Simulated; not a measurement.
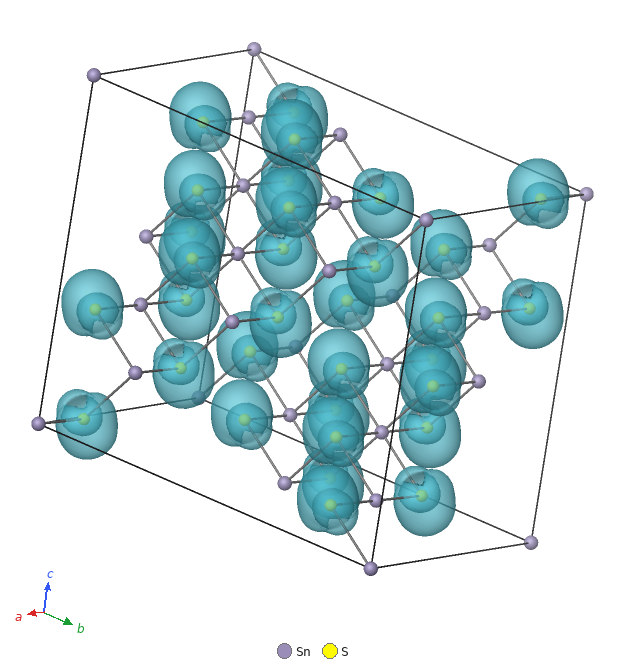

SnS₂. Isosurface of the ELF at 0.8 (cyan), seen at an oblique angle. Only the valence region is drawn (cores and ρ < 0.01 e/Å³ removed). Sticks mark near contacts.

Space group P-3m1; a cell that goes back to a database of computed crystals (as listed there, or changed since), not necessarily the ambient phase.

Theory: DFT PBE, scalar-relativistic, plane waves, PAW.

```
Sn S
1.0
     9.25781   -3.20700    6.82768
     1.85156    9.62100   -6.82768
    -9.25781    3.20700    6.82768
Sn S
16 32
Direct
  0.25000 0.12500 0.87500
  0.00000 0.00000 0.00000
  0.50000 0.00000 0.50000
  0.00000 0.25000 0.25000
  0.50000 0.25000 0.75000
  0.00000 0.50000 0.50000
  0.00000 0.75000 0.75000
  0.75000 0.12500 0.37500
  0.25000 0.37500 0.12500
  0.75000 0.37500 0.62500
  0.25000 0.62500 0.37500
  0.75000 0.62500 0.87500
  0.25000 0.87500 0.62500
  0.50000 0.50000 0.00000
  0.50000 0.75000 0.25000
  0.75000 0.87500 0.12500
  0.44156 0.33333 0.10822
  0.19156 0.20833 0.23322
  0.69156 0.20833 0.73322
  0.19156 0.45833 0.48322
  0.69156 0.45833 0.98322
  0.19156 0.70833 0.73322
  0.19156 0.95833 0.98322
  0.94156 0.33333 0.60822
  0.44156 0.58333 0.35822
  0.94156 0.58333 0.85822
  0.44156 0.83333 0.60822
  0.94156 0.83333 0.10822
  0.44156 0.08333 0.85822
  0.69156 0.70833 0.23322
  0.69156 0.95833 0.48322
  0.94156 0.08333 0.35822
  0.80844 0.29167 0.26678
  0.55844 0.16667 0.39178
  0.05844 0.16667 0.89178
  0.55844 0.41667 0.64178
  0.05844 0.41667 0.14178
  0.55844 0.66667 0.89178
  0.55844 0.91667 0.14178
  0.30844 0.29167 0.76678
  0.80844 0.54167 0.51678
  0.30844 0.54167 0.01678
  0.80844 0.79167 0.76678
  0.30844 0.79167 0.26678
  0.80844 0.04167 0.01678
  0.05844 0.66667 0.39178
  0.05844 0.91667 0.64178
  0.30844 0.04167 0.51678
```

### Identify the bonds, lone pairs and shells in this picture.

The surface consists of 32 regions wrapped around S (the valence shell of each), counted in one cell of 48 atoms. Any copies at cell faces, edges or corners count once. Profiles from the grid: Sn–S (2.60 Å): the ELF peaks at about 0.85 in the valence shell of S, 0.8 Å from its nucleus, and is about 0.55 at the midpoint.

Timing: a run of the PBE single point behind this (48 atoms in its input) took 53 s of wall time on 4 threads of Arm Neoverse V1, with a peak memory of 4.8 GiB. Launch command: `dft run input.yaml --threads 4 --pin off --max-ram 6144MiB --backend cpu --events-out ev --progress --plain --runs-dir out`. The host was shared with other jobs. The program was a development build.
